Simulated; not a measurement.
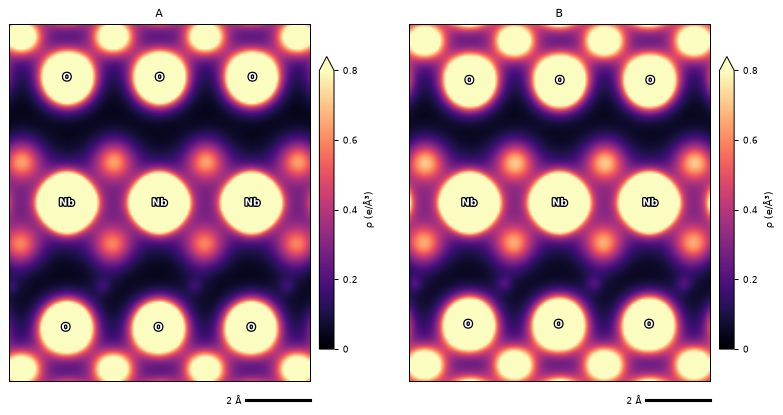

LiNbO$_{2}$. The valence electron density of two cells that differ in size, on the (100) plane of each (indices in the axes of the calculation cell), at one length scale and on one colour scale: A has 9.7 Å³ an atom and B 9.0.

Space group Cmc2₁; a point of a scan over the structure, not its minimum; PAW files of the earlier set (soft_1).

Level of theory: DFT PBE, scalar-relativistic, plane waves, PAW.

In a PAW calculation such maps are meaningful between the atoms, not at the nuclei.

The larger cell:

```cif
data_structure
_symmetry_space_group_name_H-M 'P 1'
_symmetry_Int_Tables_number 1
_cell_length_a 2.9202
_cell_length_b 2.9202
_cell_length_c 10.5301
_cell_angle_alpha 90.000
_cell_angle_beta 90.000
_cell_angle_gamma 120.000
_cell_volume 77.77
loop_
_atom_site_label
_atom_site_type_symbol
_atom_site_fract_x
_atom_site_fract_y
_atom_site_fract_z
_atom_site_occupancy
Li1 Li 0.92420 0.84840 0.00000 1
Li2 Li 0.07580 0.15160 0.50000 1
Nb1 Nb 0.33333 0.66667 0.75000 1
Nb2 Nb 0.66667 0.33333 0.25000 1
O1 O 0.32909 0.65818 0.12378 1
O2 O 0.67091 0.34182 0.62378 1
O3 O 0.33758 0.67516 0.37622 1
O4 O 0.66242 0.32484 0.87622 1
```

The smaller cell: a = 2.847 Å, b = 2.847 Å, c = 10.267 Å, α = 90.00°, β = 90.00°, γ = 120.00°.

Question: What does the compression do to the bonding and the properties?

Answer: From the larger cell to the smaller, Nb–Nb goes from 2.92 to 2.85 Å, and the density at its midpoint from 0.28 to 0.31 e/Å³; the pressure goes from 1.7 to 21 GPa; the Kohn–Sham gap goes from 1.6 eV to 1.8 eV.

Of two timed runs behind this (PBE single point; inputs of 8 atoms), the shorter needed 47 s of wall time and the longer 49 s, on 2 threads of Arm Neoverse N1. Launch command: `dft run input.yaml --threads 2 --pin off --max-ram 4096MiB --backend cpu --events-out ev --progress --plain --runs-dir out`. The hosts were shared, so the times are rough. The program was a development build.
